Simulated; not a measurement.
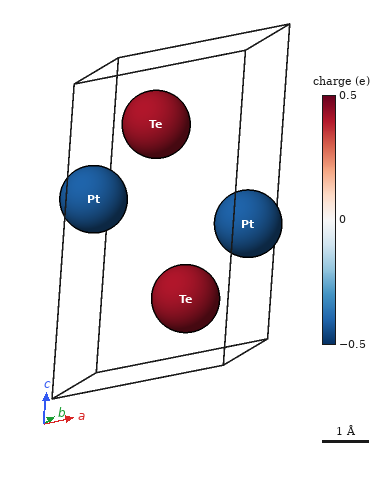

Crystal structure, spheres-only style, seen slightly off an axis. Lines trace the edges of the cell (the run's own, in a reduced setting). The atoms of this TePt cell are coloured by their Bader charge.

The calculation used DFT PBEsol, scalar-relativistic, plane waves, PAW, with E_cut = 420 eV, k-points about 0.15 Å⁻¹ apart, Gaussian smearing of 0.1 eV, no spin polarisation.

Question: Who donates electrons here and who accepts them?

Answer: Most positive: Te; most negative: Pt. Charges: about Te +0.4 e; Pt -0.4 e.

The initial geometry was a structure as deposited in the Crystallography Open Database. Earlier steps of the study, as a rule a relaxation of our own, may have changed the cell and positions, so they can lie some per cent off the listed ones. A calculation with the program used it as input.

Cost: a run of the PBEsol single point behind this (4 atoms in its input) took 3.2 min on one thread of Arm Neoverse V1, with a peak memory of 1.4 GiB. The host was shared, and the program was a development build.
